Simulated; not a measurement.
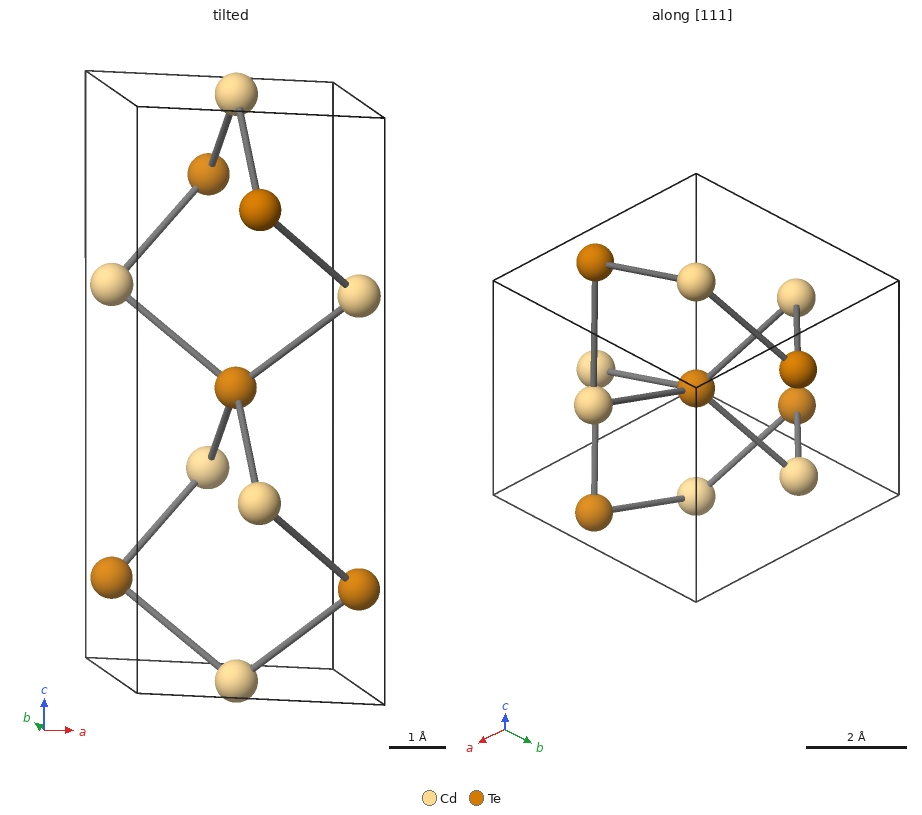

Ball-and-stick drawing of the structure, looking slightly off an axis and along [111]. The box is the conventional unit cell; atoms on or close to its faces, edges and corners are drawn wherever they repeat.

Caption:

The formula is CdTe. Space group: P3_121 (No. 152). Lattice: primitive hexagonal. The cell has 6 atoms, namely 3 Cd, 3 Te. About every Cd there are four Te at about 3.0 Å. Te bonds to four Cd at about 3.0 Å. The bonds build a three-dimensional framework.

Origin of the cell: a structure listed in the Materials Project. The cell was then strained or its atoms displaced on purpose. It went into a calculation with the program.

Run time: the run behind this (6 atoms in its input) took 94 s of wall time on 2 threads of Intel Xeon 6975P-C (Granite Rapids), with a peak memory of 1.1 GiB. The host was shared, and the program was a development build.
